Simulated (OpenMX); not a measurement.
**PtRh: 7 runs along one coordinate**

System: PtRh (R-3m, 2 atoms in the cell).
Method: Kohn-Sham DFT of a periodic cell, PBE, OpenMX 2013 PBE set, no spin polarisation (OpenMX 3.8.5).

The 7 runs differ only in the geometry, by an even scaling of the cell at fixed fractional positions. The structure derives from a Materials Project entry.

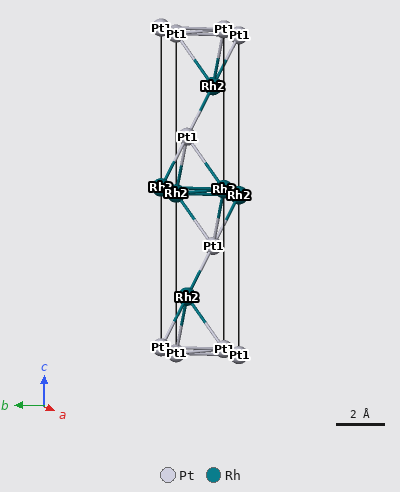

Figure 1. The structure of run 4 (ball-and-stick view of the cell 3 times as large as that of the calculation, set on its symmetry axes, seen at an oblique angle; atoms are numbered from 1 in the order of the input). An atom can appear more than once, as a periodic image.

### Input of run 4
```
System.CurrrentDirectory             ./
System.Name                          PtRh
DATA.PATH                            ./DFT_DATA13
level.of.stdout                      1
level.of.fileout                     0
Species.Number                       2
<Definition.of.Atomic.Species
  Pt  Pt7.0-s3p2d2f1         Pt_PBE13
  Rh  Rh7.0-s3p2d2           Rh_PBE13
Definition.of.Atomic.Species>

Atoms.Number                         2
Atoms.SpeciesAndCoordinates.Unit     FRAC
<Atoms.SpeciesAndCoordinates
    1  Pt    0.0000000000    0.0000000000    0.0000000000   8.000  8.000
    2  Rh    0.5000000000    0.5000000000    0.5000000000   7.500  7.500
Atoms.SpeciesAndCoordinates>

Atoms.UnitVectors.Unit               Ang
<Atoms.UnitVectors
     1.3702606570    0.7911203592    4.4762400203
    -1.3702606570    0.7911203592    4.4762400203
     0.0000000000   -1.5822407183    4.4762400203
Atoms.UnitVectors>

scf.XcType                           GGA-PBE
scf.SpinPolarization                 off
scf.ElectronicTemperature            580.226
scf.energycutoff                     400.0
scf.maxIter                          100
scf.EigenvalueSolver                 band
scf.Kgrid                            11 11 11
scf.Mixing.Type                      rmm-diisk
scf.Init.Mixing.Weight               0.05
scf.Min.Mixing.Weight                0.001
scf.Max.Mixing.Weight                0.3
scf.Mixing.History                   25
scf.Mixing.StartPulay                8
scf.criterion                        1.0e-8
scf.stress.tensor                    on
MD.Type                              nomd
```

Command:
```bash
openmx PtRh.dat -nt 1 > PtRh.std
```

Run 5 has the same physical settings and fractional positions; its lattice vectors (Å) are:
```
   1.379335    0.796360    4.505885
  -1.379335    0.796360    4.505885
   0.000000   -1.592719    4.505885
```

### Results, with one run withheld

```csv
run,volume per atom (Å³),"free energy per atom, from the lowest run given (meV)"
1,13.684,147.84
2,13.975,92.84
3,14.266,52.35
4,14.557,24.08
5,14.848,?
6,15.140,0.00
7,15.431,1.75
```

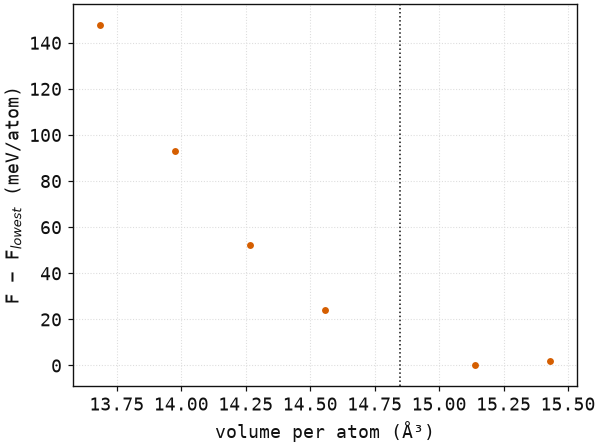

Figure 2. Free energy per atom of the runs given; the dotted line marks run 5.

Estimate the energy of run 5 from the others.

A cubic polynomial in V^(−2/3) (the Birch–Murnaghan form), fitted to the 6 runs given, misses them by at most 0.11 meV per atom. With x = V^(−2/3) − 0.16827 Å⁻², it reads F = 29.774 + 11112 x + 1.0458e+06 x² + 3.7785e+06 x³ (meV per atom). At run 5 it gives 7.12 meV per atom, and the run itself gives 7.01. The fit has its minimum at 15.224 Å³ per atom, where V d²F/dV² gives 244 GPa. Cell shape and fractional positions are held, so this is the stiffness under even scaling; the relaxed bulk modulus wasn't computed.

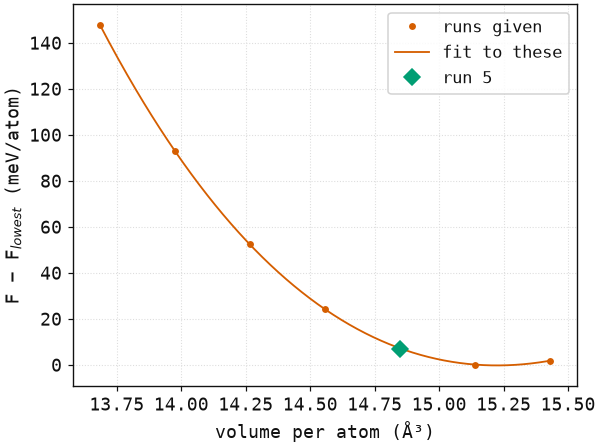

Figure 3. The fit and the withheld run.

### Some lines of the output (run 5)
```
[...]
  Cell_Volume =    200.404304122700 (Bohr^3)
        Total energy (Hartree) at MD = 1
   kloop=0
   kloop=1
   kloop=665
```

Notes: Spin–orbit coupling is left out, which matters for Pt. With a small basis of atomic orbitals these values can differ much from converged plane-wave results.

Time and hardware: 7 timed runs behind this (PBE single point; inputs of 2 atoms) took 5.7 to 8.4 min of wall time each (median 7.1 min), on one thread of Intel Xeon Platinum 8375C (Ice Lake). The hosts were shared with other jobs, which can slow a run.
